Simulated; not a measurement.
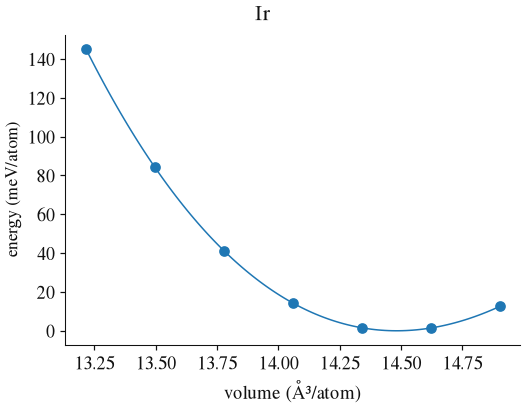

The figure shows the energy against volume for Ir, space group Fm-3m (No. 225).

The given structure:
```yaml
crystal:
  lattice:
    - [0.00000, 1.91560, 1.91560]
    - [1.91560, 0.00000, 1.91560]
    - [1.91560, 1.91560, 0.00000]
  atoms:
    - { symbol: Ir, position: [0.00000, 0.00000, 0.00000] }
```

Method: plane-wave DFT, no spin polarisation; energies at scaled volumes of the given cell, shape and fractions fixed, counted from the fit's minimum, third-order Birch-Murnaghan fit. Level: PBE.

- k mesh: 12×12×12
- occupations: Fermi–Dirac
- smearing width: 0.05 eV
- potentials: built-in PAW
- wave cutoff: 420 eV
- density cutoff: 1680 eV

From this curve and the settings, what does the calculation give for the pressure at the same points?

The pressure falls from 40.26 GPa at volume 13.22 Å³/atom to −9.29 GPa at 14.90 Å³/atom, and changes sign near 14.49 Å³/atom.

```json
{"volume (Å³/atom)": "13.22", "pressure (GPa)": "40.26"}
{"volume (Å³/atom)": "13.50", "pressure (GPa)": "29.40"}
{"volume (Å³/atom)": "13.78", "pressure (GPa)": "19.74"}
{"volume (Å³/atom)": "14.06", "pressure (GPa)": "11.15"}
{"volume (Å³/atom)": "14.34", "pressure (GPa)": "3.52"}
{"volume (Å³/atom)": "14.62", "pressure (GPa)": "-3.27"}
{"volume (Å³/atom)": "14.90", "pressure (GPa)": "-9.29"}
```

Cost: the PBE equation of state behind this took 4 s (wall time) on 2 threads of Arm Neoverse V2. The host was shared, so the time is rough. The program was a development build.
